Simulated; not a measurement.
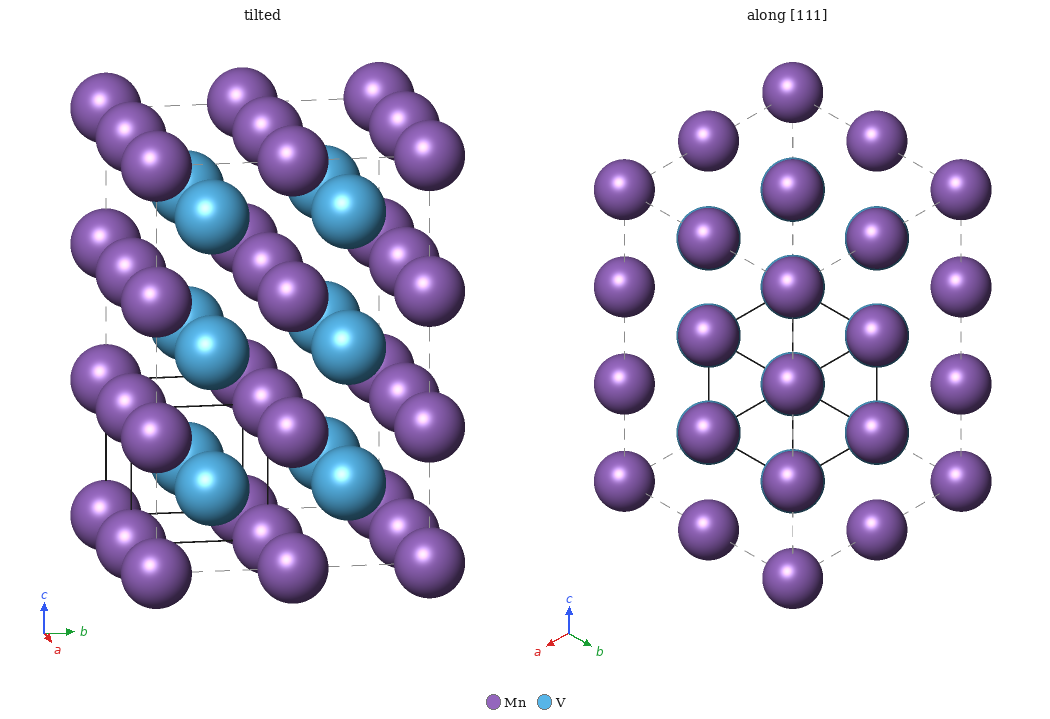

Spheres-only model, viewed slightly off an axis and along [111]. 2×2×3 cells are drawn; the solid outline is the conventional unit cell.

Summary of the structure:

- The formula is MnV.
- Its lattice is primitive cubic, its space group Pm-3m (No. 221).
- This arrangement goes by the name caesium chloride (CsCl, B2) type.
- Cell content 1 Mn, 1 V; Z = 1.
- Mn is coordinated by eight V in a cubic arrangement. The coordination shell of V holds eight Mn in a cubic arrangement. Some metal-metal contacts may not be counted.

The structure was taken from a structure as deposited in the Crystallography Open Database. The cell was then strained or its atoms displaced on purpose. The program was used for an electronic-structure calculation on it.

At this level of theory the cell isn't at rest (stretched, at -36 GPa), so its distances can differ from those at equilibrium, the more so the softer the solid.

Run time: the run behind this (2 atoms in its input) took 2.6 s of wall time on one thread of Intel Xeon Platinum 8259CL (Skylake/Cascade Lake), with a peak memory of 0.38 GiB. The host was shared, so the time is rough. The program was a development build.
